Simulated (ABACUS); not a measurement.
## Geometry relaxation, with input and output: Fe (part 1 of 4)

Fe (2 atoms in the cell), computed with Kohn-Sham DFT of a periodic cell, LDA, PseudoDojo NC SR 0.4.1 LDA stringent, spin-polarised (ABACUS 3.10.1).

The structure derives from a Materials Project entry.

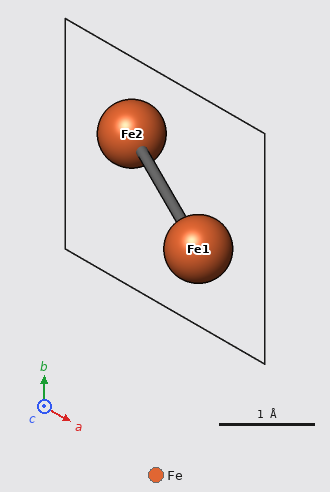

Figure 1. The starting structure (ball-and-stick view of the cell of the calculation, along the c axis; atoms are numbered from 1 in the order of the input). Near neighbours in the crystal (not all of them lie inside the picture): Fe has 12 Fe at 2.38 to 2.43 Å.

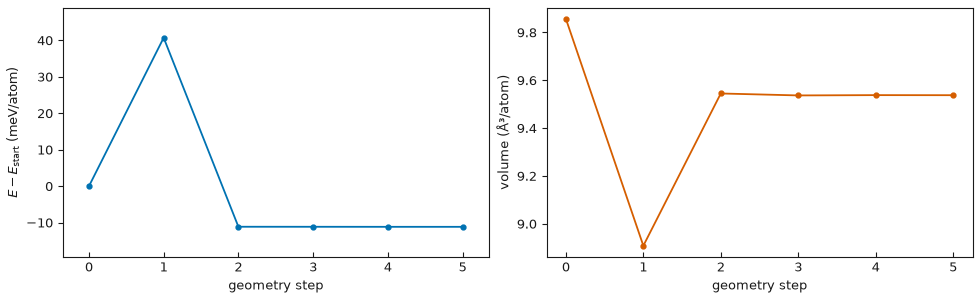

Figure 2. Progress of the relaxation, step by step (steps are counted from 0).

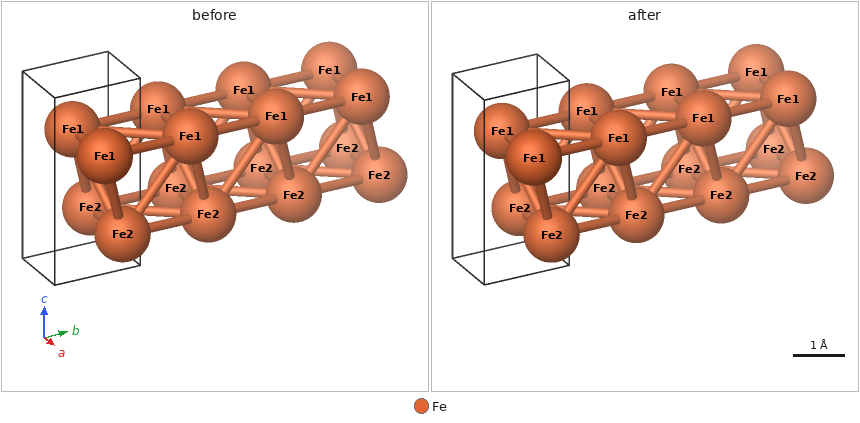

Figure 3. Before (left) and after (right) the relaxation, at one scale (ball-and-stick view of the cell of the calculation, repeated 2 × 4 × 1, seen slightly off an axis). After 5 geometry steps the energy has fallen by 11.1 meV per atom. All forces vanish by symmetry, so only the cell relaxes. Pressure: −10.78 GPa at the start and −0.03 GPa at the end. No atom moves by more than 0.005 Å relative to the cell. The volume changes by −3.2 %, with a = b 2.434 → 2.410 Å (−1.0 %), c 3.842 → 3.792 Å (−1.3 %). Distances before and after: Fe1–Fe2 2.380 → 2.352 Å, Fe1–Fe1 2.434 → 2.410 Å. The space group stays P6_3/mmc (No. 194). (Atoms are counted from 1 in the order of the input.)

The input that produced these results follows, with the program's output.

### The input
```
INPUT_PARAMETERS
suffix              Fe
calculation         cell-relax
basis_type          pw
pseudo_dir          ./
symmetry            1
dft_functional      pz
ecutwfc             139
pseudo_rcut         10
nspin               2
nbands              23
ks_solver           dav
smearing_method     fd
smearing_sigma      0.00367493
scf_thr             1e-08
scf_nmax            100
mixing_type         broyden
mixing_beta         0.4
cal_force           1
cal_stress          1
relax_nmax          60
force_thr_ev        0.02
relax_method        cg
out_stru            1
stress_thr          0.5
kpar                4
```

### File STRU
```
ATOMIC_SPECIES
Fe 55.8450 Fe.upf

LATTICE_CONSTANT
4.5998911804

LATTICE_VECTORS
1.0000000000 0.0000000000 0.0000000000
-0.5000000000 0.8660254038 0.0000000000
0.0000000000 0.0000000000 1.5783425417

ATOMIC_POSITIONS
Cartesian

Fe
0.0
2
0.5000000000 0.2886751346 1.1837569063 1 1 1 mag 3
-0.0000000001 0.5773502692 0.3945856354 1 1 1 mag 3
```

### File KPT
```
K_POINTS
0
Gamma
10 10 6 0 0 0
```

Launch command:
```bash
OMP_NUM_THREADS=1 mpirun -np 4 abacus > log
```

### The program's output
```
ABACUS v3.10.1

               Atomic-orbital Based Ab-initio Computation at UStc

 ------------------------------------------------------------------------------------

 READING GENERAL INFORMATION
                           global_out_dir = OUT.Fe/
                           global_in_card = INPUT
                               pseudo_dir = ./
                              orbital_dir =
                                    DSIZE = 4
                                    GSIZE = 1

 READING UNITCELL INFORMATION
                                    ntype = 1
                  lattice constant (Bohr) = 4.59989
              lattice constant (Angstrom) = 2.43416

 READING ATOM TYPE 1
                               atom label = Fe
                      L=0, number of zeta = 1
                      L=1, number of zeta = 1
                      L=2, number of zeta = 1
             number of atom for this type = 2
               magnetization of element 1 = 3

                        TOTAL ATOM NUMBER = 2
CARTESIAN COORDINATES ( UNIT =       4.599891180400 Bohr ).
    atom                   x                   y                   z     mag                  vx                  vy                  vz
tauc_Fe1            0.5000000000        0.2886751346        1.1837569063  3.0000        0.0000000000        0.0000000000        0.0000000000
tauc_Fe2           -0.0000000001        0.5773502692        0.3945856354  3.0000        0.0000000000        0.0000000000        0.0000000000

                          Volume (Bohr^3) = 133.038
                             Volume (A^3) = 19.7141

 Lattice vectors: (Cartesian coordinate: in unit of a_0)
                   +1                  +0                  +0
                 -0.5           +0.866025                  +0
                   +0                  +0            +1.57834
 Reciprocal vectors: (Cartesian coordinate: in unit of 2 pi/a_0)
                   +1            +0.57735                  -0
                   -0             +1.1547                  -0
                   +0                  -0           +0.633576
 The esolver type has been set to : ksdft_pw

                PAO radial cut off (Bohr) = 10

 Read in pseudopotential file is Fe.upf
                     pseudopotential type = NC
          exchange-correlation functional = SLAPWNOGXNOGC
                 nonlocal core correction = 1
                        valence electrons = 16
                                     lmax = 2
                           number of zeta = 4
                     number of projectors = 6
                           L of projector = 0
                           L of projector = 0
                           L of projector = 1
                           L of projector = 1
                           L of projector = 2
                           L of projector = 2
 XC functional updated to : pz
          exchange-correlation functional = PZ
     initial pseudo atomic orbital number = 20
 The readin total magnetization is 6

 SETUP THE ELECTRONS NUMBER
            electron number of element Fe = 16
      total electron number of element Fe = 32
            AUTOSET number of electrons:  = 32
                           occupied bands = 16
                                   NBANDS = 23
                                   NLOCAL = 18

%%%%%%%%%%%%%%%%%%%%%%%%%%%%%%%%%%%%%%%%%%%%%%%%%%%%%%%%%%%%%%%%%%%%%%%%%%%%%%%%%%%%%%%%%%%%%%%%%%%%%%%%%%
 Warning: the number of valence electrons in pseudopotential > 8 for Fe: [Ar] 3d6 4s2
 Pseudopotentials with additional electrons can yield (more) accurate outcomes, but may be less efficient.
 If you're confident that your chosen pseudopotential is appropriate, you can safely ignore this warning.
%%%%%%%%%%%%%%%%%%%%%%%%%%%%%%%%%%%%%%%%%%%%%%%%%%%%%%%%%%%%%%%%%%%%%%%%%%%%%%%%%%%%%%%%%%%%%%%%%%%%%%%%%%

 SETUP THE PLANE WAVE BASIS
 energy cutoff for charge/potential (unit:Ry) = 556
            fft grid for charge/potential = [ 36, 36, 60 ]
                        fft grid division = [ 1, 1, 1 ]
        big fft grid for charge/potential = [ 36, 36, 60 ]
                                     nbxx = 77760
                                     nrxx = 77760

 SETUP PLANE WAVES FOR CHARGE/POTENTIAL
                    number of plane waves = 29443
                         number of sticks = 817

 PARALLEL PW FOR CHARGE/POTENTIAL
     PROC   COLUMNS(POT)             PW
        1            817          29443
 --------------- sum -------------------
        1            817          29443
                            number of |g| = 1427
                                  max |g| = 297.967
                                  min |g| = 0

----------- Double Check Mixing Parameters Begin ------------
mixing_type: broyden
mixing_beta: 0.4
mixing_gg0: 1
mixing_gg0_min: 0.1
mixing_beta_mag: 1.6
mixing_gg0_mag: 0
mixing_ndim: 8
----------- Double Check Mixing Parameters End ------------

 LATTICE VECTORS: (CARTESIAN COORDINATE: IN UNIT OF A0)
                   +1                  +0                  +0
                 -0.5           +0.866025                  +0
                   +0                  +0            +1.57834
                       right hand lattice = 1
                                   NORM_A = 1
                                   NORM_B = 1
                                   NORM_C = 1.57834
                           ALPHA (DEGREE) = 90
                           BETA  (DEGREE) = 90
                           GAMMA (DEGREE) = 120

 The lattice vectors have been changed (STRU_SIMPLE.cif)

(for optimal symmetric configuration:)
                             BRAVAIS TYPE = 4
                     BRAVAIS LATTICE NAME = 04. Hexagonal cell
                                    ibrav = 4
                                    IBRAV = 4
                                  BRAVAIS = HEXAGONAL CELL
                       LATTICE CONSTANT A = 1
                                C/A RATIO = 1.57834
Original cell was already a primitive cell.
                        ROTATION MATRICES = 24
              PURE POINT GROUP OPERATIONS = 12
                   SPACE GROUP OPERATIONS = 24
                                       C2 = 3
                                       C3 = 2
                                       C4 = 0
                                       C6 = 0
                                       S1 = 3
                                       S3 = 0
                                       S4 = 0
                                       S6 = 2
                              POINT GROUP = D_3d
                                       C2 = 7
                                       C3 = 2
                                       C4 = 0
                                       C6 = 2
                                       S1 = 7
                                       S3 = 2
                                       S4 = 0
                                       S6 = 2
               POINT GROUP IN SPACE GROUP = D_6h

 SETUP K-POINTS
                                    nspin = 2
                   Input type of k points = Monkhorst-Pack(Gamma)
                                   nkstot = 600
                       right hand lattice = 1
(for reciprocal lattice: )
                             BRAVAIS TYPE = 4
                     BRAVAIS LATTICE NAME = 04. Hexagonal cell
                                    ibrav = 4
                       right hand lattice = 1
(for k-lattice: )
                             BRAVAIS TYPE = 4
                     BRAVAIS LATTICE NAME = 04. Hexagonal cell
                                    ibrav = 4
                       right hand lattice = 1
                        ROTATION MATRICES = 24
                               nkstot_ibz = 56
K-POINTS REDUCTION ACCORDING TO SYMMETRY
     IBZ    DIRECT_X    DIRECT_Y    DIRECT_Z  WEIGHT  ibz2bz
       1  0.00000000  0.00000000  0.00000000  0.0017       0
       2 -0.10000000  0.10000000  0.00000000  0.0100       1
       3 -0.20000000  0.20000000  0.00000000  0.0100       2
       4 -0.30000000  0.30000000  0.00000000  0.0100       3
       5 -0.40000000  0.40000000  0.00000000  0.0100       4
       6  0.50000000  0.50000000  0.00000000  0.0050       5
       7 -0.10000000  0.20000000  0.00000000  0.0100      11
       8 -0.20000000  0.30000000  0.00000000  0.0200      12
       9 -0.30000000  0.40000000  0.00000000  0.0200      13
      10  0.50000000  0.40000000  0.00000000  0.0200      14
      11 -0.20000000  0.40000000  0.00000000  0.0100      22
      12  0.50000000  0.30000000  0.00000000  0.0200      23
      13  0.40000000  0.40000000  0.00000000  0.0100      24
      14  0.40000000  0.30000000  0.00000000  0.0100      33
      15  0.00000000  0.00000000  0.16666667  0.0033     100
      16 -0.10000000  0.10000000  0.16666667  0.0200     101
      17 -0.20000000  0.20000000  0.16666667  0.0200     102
      18 -0.30000000  0.30000000  0.16666667  0.0200     103
      19 -0.40000000  0.40000000  0.16666667  0.0200     104
      20  0.50000000  0.50000000  0.16666667  0.0100     105
      21 -0.10000000  0.20000000  0.16666667  0.0200     111
      22 -0.20000000  0.30000000  0.16666667  0.0400     112
      23 -0.30000000  0.40000000  0.16666667  0.0400     113
      24  0.50000000  0.40000000  0.16666667  0.0400     114
      25 -0.20000000  0.40000000  0.16666667  0.0200     122
      26  0.50000000  0.30000000  0.16666667  0.0400     123
      27  0.40000000  0.40000000  0.16666667  0.0200     124
      28  0.40000000  0.30000000  0.16666667  0.0200     133
      29  0.00000000  0.00000000  0.33333333  0.0033     200
      30 -0.10000000  0.10000000  0.33333333  0.0200     201
[... 26 further k points ...]

                               nkstot now = 56
[... K-POINTS DIRECT COORDINATES: 56 rows ...]

           k-point number in this process = 14
       minimum distributed K point number = 14
[... stars of the k points ...]
                             nks(nspin=2) = 28
                          nkstot(nspin=2) = 112

[... K-POINTS CARTESIAN COORDINATES: 28 rows ...]

[... K-POINTS DIRECT COORDINATES: 28 rows ...]

 SETUP PLANE WAVES FOR WAVE FUNCTIONS
     energy cutoff for wavefunc (unit:Ry) = 139
              fft grid for wave functions = [ 36, 36, 60 ]
                    number of plane waves = 5131
                         number of sticks = 253

 PARALLEL PW FOR WAVE FUNCTIONS
     PROC   COLUMNS(POT)             PW
        1            253           5131
 --------------- sum -------------------
        1            253           5131

 SETUP NONLOCAL PSEUDOPOTENTIALS IN PLANE WAVE BASIS
 Fe non-local projectors:
 projector 1 L=0
 projector 2 L=0
 projector 3 L=1
 projector 4 L=1
 projector 5 L=2
 projector 6 L=2
      TOTAL NUMBER OF NONLOCAL PROJECTORS = 36

 Init Non-Local PseudoPotential table :
 Init Non-Local-Pseudopotential done.

                                     npwx = 3699

 Make real space PAO into reciprocal space.
       max mesh points in Pseudopotential = 1001
     dq(describe PAO in reciprocal space) = 0.01
                                    max q = 2365

 number of pseudo atomic orbitals for Fe is 4
WARNING: norm of atomic wavefunction # 4 of atomic type Fe is 0.999923, renormalized

 -------------------------------------------
 STEP OF RELAXATION : 1
 -------------------------------------------
                                 init_chg = atomic

 PW ALGORITHM --------------- ION=   1  ELEC=   1--------------------------------

 Notice: Threshold on eigenvalues was too large.
 hsover_error=0.32 > DRHO=0.103596
 Origin diag ethr = 0.01
 New diag ethr = 0.000323738
          total magnetism (Bohr mag/cell) = 3.90302
       absolute magnetism (Bohr mag/cell) = 3.92629
                        nelec for spin up = 17.9515
                      nelec for spin down = 14.0485

 Density error is 0.104948451199
                          Error Threshold = 0.000323737739793
----------------------------------------------------------
     Energy           Rydberg                 eV
----------------------------------------------------------
 E_KohnSham     -504.9435014772      -6870.1087881616
 E_Harris       -508.5909841871      -6919.7353363721
 E_Fermi        1.6195924725         22.0356860640
----------------------------------------------------------

 PW ALGORITHM --------------- ION=   1  ELEC=   2--------------------------------
          total magnetism (Bohr mag/cell) = 1.79300167738
       absolute magnetism (Bohr mag/cell) = 1.96764141586
                        nelec for spin up = 16.8965008387
                      nelec for spin down = 15.1034991613

 Density error is 0.0223035881419
                          Error Threshold = 0.000327963909997
----------------------------------------------------------
     Energy           Rydberg                 eV
----------------------------------------------------------
 E_KohnSham     -505.0021096177      -6870.9061928215
 E_Harris       -505.8133107476      -6881.9431504124
 E_Fermi        1.5802561087         21.5004873783
----------------------------------------------------------

 PW ALGORITHM --------------- ION=   1  ELEC=   3--------------------------------
          total magnetism (Bohr mag/cell) = 0.746829142262
       absolute magnetism (Bohr mag/cell) = 0.791914451449
                        nelec for spin up = 16.3734145711
                      nelec for spin down = 15.6265854289

 Density error is 0.00572455544942
                          Error Threshold = 6.96987129434e-05
----------------------------------------------------------
     Energy           Rydberg                 eV
----------------------------------------------------------
 E_KohnSham     -505.0240817418      -6871.2051389057
 E_Harris       -505.0770292601      -6871.9255268502
 E_Fermi        1.5740223676         21.4156729794
----------------------------------------------------------

 PW ALGORITHM --------------- ION=   1  ELEC=   4--------------------------------
          total magnetism (Bohr mag/cell) = 0.107898601451
       absolute magnetism (Bohr mag/cell) = 0.115647962012
                        nelec for spin up = 16.0539493007
                      nelec for spin down = 15.9460506993

 Density error is 0.000456351999066
                          Error Threshold = 1.78892357794e-05
----------------------------------------------------------
     Energy           Rydberg                 eV
```

Cost: the LDA cell relaxation behind this (2 atoms in its input) took 2.6 min of wall time on 4 MPI ranks of Intel Xeon Platinum 8488C (Sapphire Rapids). The host was shared, so the time is rough.
